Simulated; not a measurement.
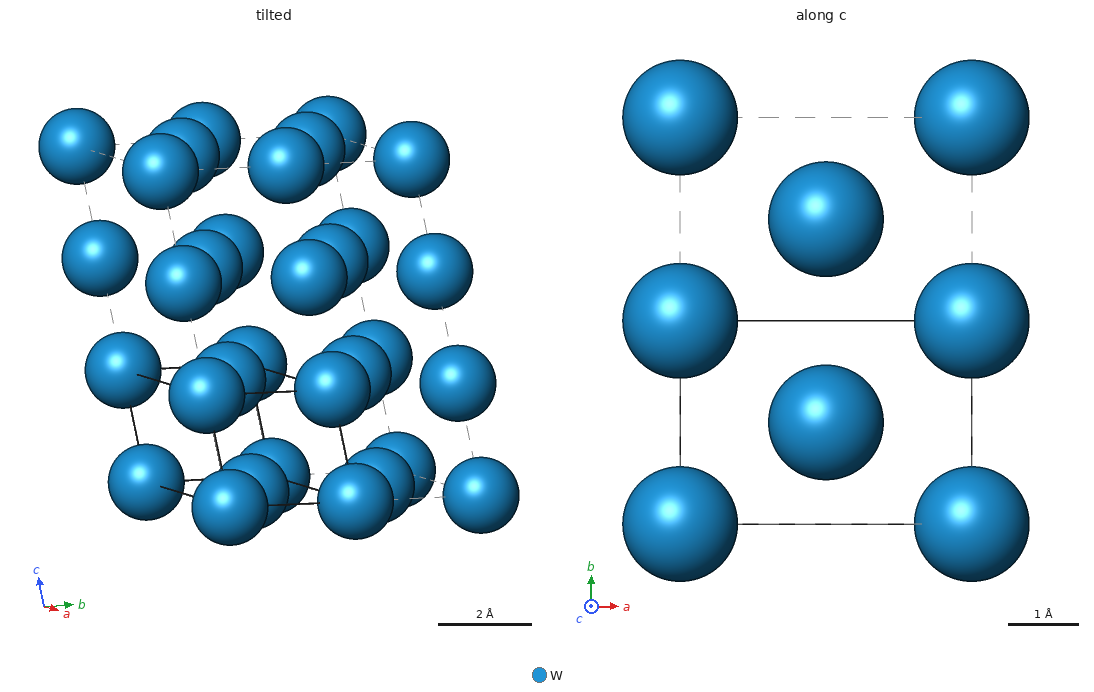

Shown here is a spheres-only view of the crystal, taken slightly off an axis and along the c axis. A 1×2×3 array of cells is drawn; the conventional unit cell has the solid edges.

W, space group C2/m (No. 12), a = 4.88 Å, b = 2.93 Å, c = 2.66 Å, α = 90.00°, β = 120.49°, γ = 90.00°.

The calculation used DFT PBE, scalar-relativistic, plane waves, PAW, with cutoff 420 eV, k-points about 0.25 Å⁻¹ apart, Gaussian smearing of 0.1 eV, no spin polarisation.

**Predict the gap.**

A metal: bands cross the Fermi level.

**Would the cell expand or shrink if it could?**

The computed pressure is 1.6 GPa (compressed: it would expand). The stress isn't hydrostatic: its largest component is 3.7 GPa in size.

The initial geometry was a structure as deposited in the Crystallography Open Database. The cell was then strained or its atoms displaced on purpose. It went into a calculation with the program.

The PBE single point behind this took 3 s on one thread of Intel Xeon 6975P-C (Granite Rapids), with a peak memory of 0.42 GiB. The host was shared, so the time is rough. The program was a development build.
